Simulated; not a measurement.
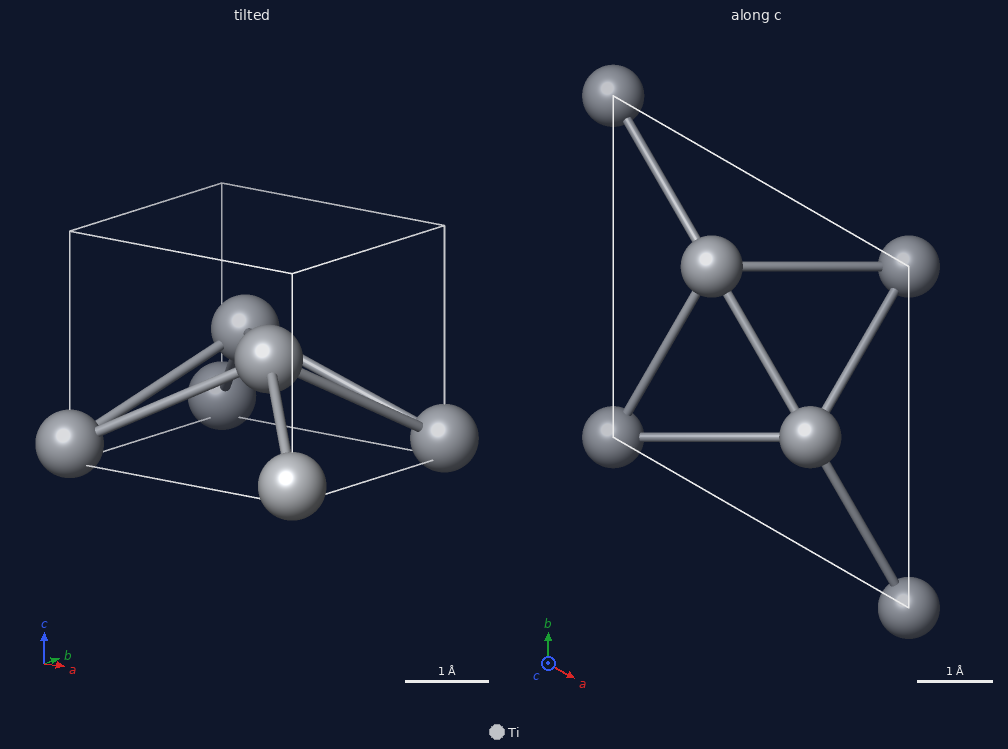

An orthographic ball-and-stick view of the structure, slightly off an axis and along the c axis. The lines enclose the conventional unit cell; boundary atoms appear with their images.

Contacts drawn as bonds: Ti–Ti up to 2.95 Å (cut-off distances).

### How many atoms does the cell contain?

3 (titanium), counting shared atoms by their share.

### Lattice type?

Primitive hexagonal.

### Name the space group.

P6mm (No. 183), with Ti on 1a and Ti on 2b.

### How far does the bonding extend?

The bonds build a three-dimensional framework.

The initial geometry was a structure listed in the Materials Project. The cell was then strained or its atoms displaced on purpose. It went into a calculation with the program.

At this level of theory the cell isn't at rest (force components up to 1.2 eV/Å), so its distances can differ from those at equilibrium, the more so the softer the solid.

Run time: the PBE single point behind this (3 atoms in its input) took 16 s of wall time on one thread of Arm Neoverse N1. Command: `dft run input.yaml --threads 1 --pin off --max-ram 1331MiB --backend cpu --events-out ev --progress --plain --runs-dir out`. The host was shared, and the program was a development build.
